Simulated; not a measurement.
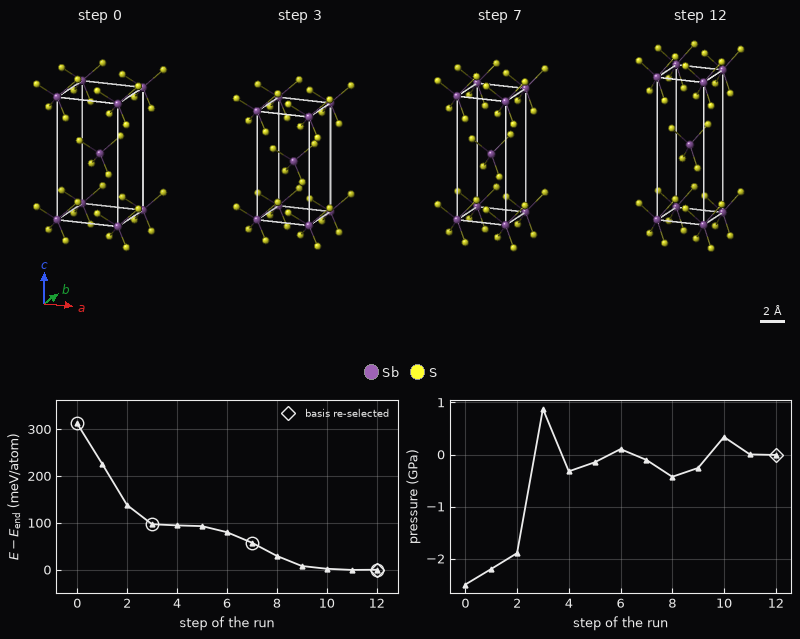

Frames of a relaxation of crystalline SbS4 (set up in I-42m) (coarse preliminary run), marked on the history of the run. The picture is a ball-and-stick view of the conventional cell (2 times the calculation's cell), seen slightly off an axis. Lengths and directions refer to the drawn axes.

Case: 3 of 3 Li taken out, relaxed.

These are results of an electronic-structure code, DFT r2SCAN, scalar-relativistic, plane waves, PAW, not measurements. Settings: plane-wave cutoff 500 eV; k-point mesh 6 × 6 × 6; occupations gaussian; smearing width 0.1 eV; no spin polarisation; cell and atoms relaxed; force threshold 0.0325 eV/Å; at most 70 steps.

**Describe the path.**

Over 11 accepted moves (12 points after the start) the energy falls by 312 meV per atom. The largest force component goes from 0.032 to 0.022 eV/Å. The pressure goes from −2.50 to −0.01 GPa. The SCF was repeated once at an unchanged geometry on a basis and grid sized afresh for the cell, which shifted the energy by 0.3 meV per atom at most. The largest moves relative to the cell, 0.23 Å, are those of S atoms. Sb stays in place. Cell: a = b 5.639 → 4.315 Å (−23.5 %), c 10.943 → 12.711 Å (+16.2 %). Volume −32.0 %. Some distances before and after: S–S 4.158 → 2.735 Å, S–Sb 2.350 → 2.358 Å. Bond angles that change, for instance: S–Sb–S 108.6° → 91.1°, S–Sb–S 109.9° → 119.4°. The space group stays I-42m (No. 121). Energy changes below include the shifts from bases selected anew. From step 0 to 3: S atoms move most (0.32 Å), volume −35.4 %, energy −215 meV per atom. From step 3 to 7: S atoms move most (0.02 Å), volume −0.6 %, energy −39.4 meV per atom. From step 7 to 12: S atoms move most (0.15 Å), volume +5.9 %, energy −57.8 meV per atom.

Run time: the r2SCAN cell relaxation behind this (5 atoms in its input) took 93 s (wall time) on 2 threads of Intel Xeon 6975P-C (Granite Rapids), with a peak memory of 1.1 GiB. Command: `dft run input.yaml --threads 2 --pin off --max-ram 5120MiB --backend cpu --events-out ev --progress --plain --runs-dir out`. The host was shared, and the program was a development build.
